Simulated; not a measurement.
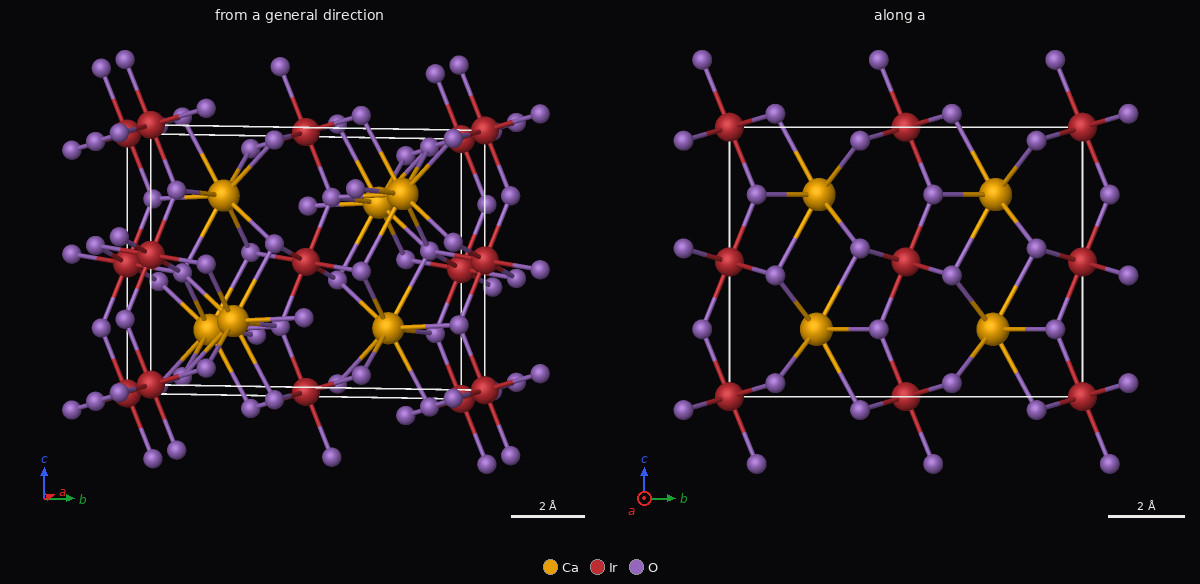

The image is a ball-and-stick drawing of a crystal, viewed from a general direction and along the a axis. The lines enclose the conventional unit cell; boundary atoms appear with their images. Some atoms of the next cells are drawn as well.

The lattice constants are a = 3.12 Å, b = 9.37 Å, c = 7.15 Å, α = 90.00°, β = 90.00°, γ = 90.00°.

The composition is CaIrO3.

Question: Identify the Bravais lattice.

Answer: Base-centred orthorhombic.

Question: Give the space group.

Answer: Cmcm (No. 63), with Ca on 4c, Ir on 4a, O on 4c and O on 8f.

The structure comes from a structure based on an entry of the Crystallography Open Database. It was relaxed at fixed volume with DFT PBEsol, scalar-relativistic, plane waves, PAW.

At this level of theory the run's own cell isn't at rest (compressed, at 12 GPa), so its distances can differ from those at equilibrium, the more so the softer the solid.

Time and hardware: the PBEsol fixed-volume relaxation behind this (10 atoms in its input) took 69 s of wall time on 2 threads of Intel Xeon 6975P-C (Granite Rapids), with a peak memory of 0.98 GiB. The host was shared with other jobs. The program was a development build.
